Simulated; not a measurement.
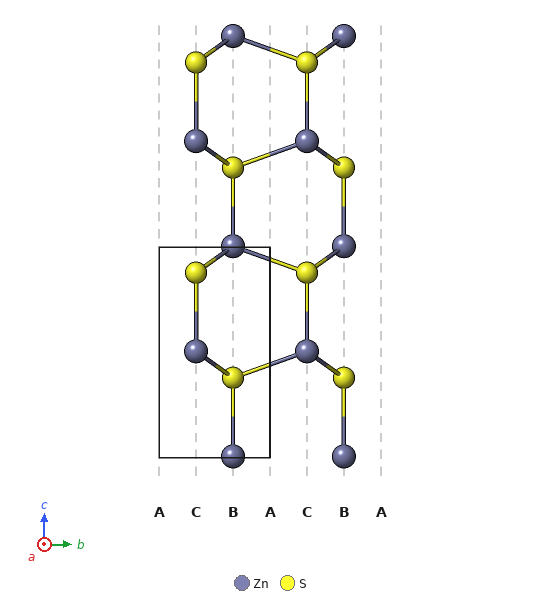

Projection along an edge of the hexagonal mesh, stacking direction c upwards. The dashed lines mark the three columns A (0, 0), B (1/3, 2/3) and C (2/3, 1/3). The sequence starts with the first layer at or above the cell's origin.

System ZnS; source of the atomic positions: the geometry relaxed with DFT, PBEsol, plane waves, PAW.

Question: Read off the stacking sequence over one period.

Answer: Zn(B) – S(B) – Zn(C) – S(C) (four layers in 6.21 Å).

Question: How are the S layers alone stacked?

Answer: S layers alone: BC, the hexagonal close-packed type.

Question: Which positions between or in the S layers do the other atoms fill?

Answer: Zn: two tetrahedral sites (per hexagonal cell).

Question: What short polytype symbol fits?

Answer: Polytype symbol 2H, the symbol of a tetrahedral polytype (number of double layers in the repeat and lattice).

Heights of the layers:

| layer | atoms (column) | height (Å) | to next (Å) |
| --- | --- | --- | --- |
| 1 | Zn(B) | 0.03 | 2.32 |
| 2 | S(B) | 2.36 | 0.78 |
| 3 | Zn(C) | 3.14 | 2.32 |
| 4 | S(C) | 5.46 | 0.78 |

Timing: the PBEsol relaxation behind this (4 atoms in its input) took 13 s (wall time) on 2 threads (processor not recorded). Launch command: `dft run input.yaml --threads 2 --pin off --max-ram 2211MiB --backend cpu --events-out ev --progress --plain --runs-dir out`. The program was a development build.
